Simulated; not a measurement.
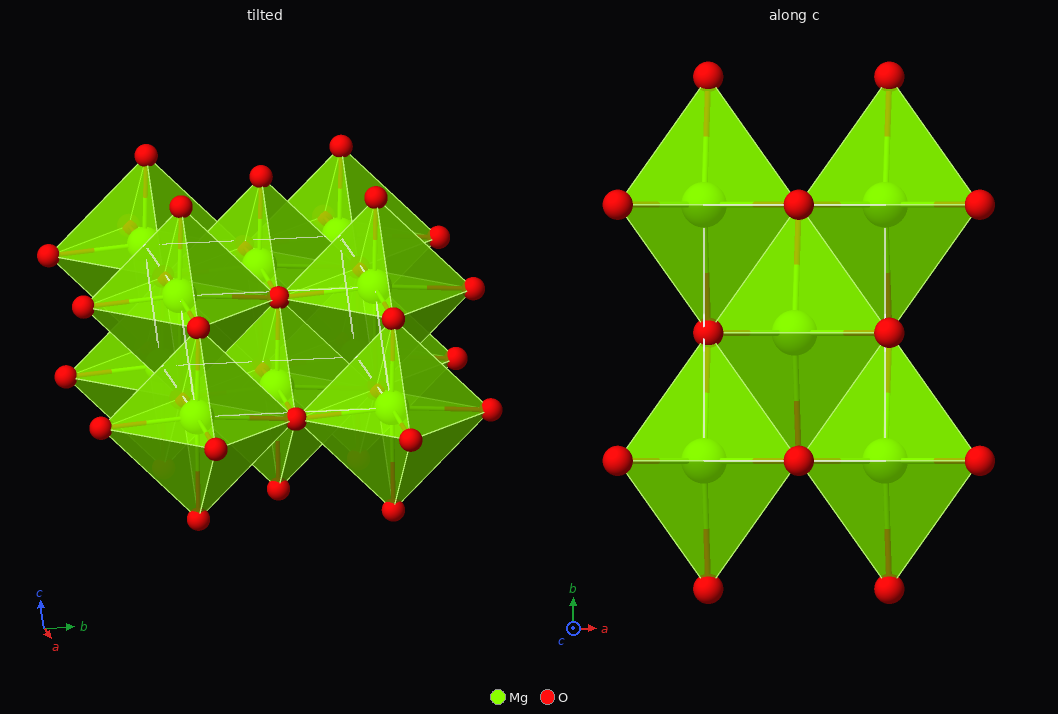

Drawn in the polyhedral manner and seen slightly off an axis and along the c axis. The conventional unit cell is outlined; an atom on or near a face, edge or corner is repeated at each equivalent position. Some atoms of the next cells are drawn as well.

MgO, space group Cm (No. 8), a = 4.27 Å, b = 4.27 Å, c = 3.02 Å, α = 90.00°, β = 135.00°, γ = 90.00°.

Results below were computed with DFT PBE, scalar-relativistic, plane waves, PAW; the settings were E_cut = 420 eV, k-points about 0.25 Å⁻¹ apart, Gaussian smearing of 0.05 eV, no spin polarisation.

Is the electronic structure metallic or gapped?

An insulator at this level, with a gap of 4.34 eV on the k-mesh (the true edges may lie between mesh points, so the gap can be somewhat smaller).

State the hydrostatic pressure.

The computed pressure is 2.6 GPa (compressed: it would expand). The stress isn't hydrostatic: its largest component is 10.0 GPa in size.

Origin of the cell: a measured structure from the Crystallography Open Database. The cell was then strained or its atoms displaced on purpose. A calculation with the program used it as input.

At this level of theory the cell isn't at rest (force components up to 1.1 eV/Å), so its distances can differ from those at equilibrium, the more so the softer the solid.

Timing: the PBE single point behind this (2 atoms in its input) took 3.5 s of wall time on one thread of Intel Xeon Platinum 8488C (Sapphire Rapids), with a peak memory of 0.41 GiB. Launch command: `dft run input.yaml --threads 1 --pin off --max-ram 2560MiB --backend cpu --events-out ev --progress --plain --runs-dir out`. The host was shared, and the program was a development build.
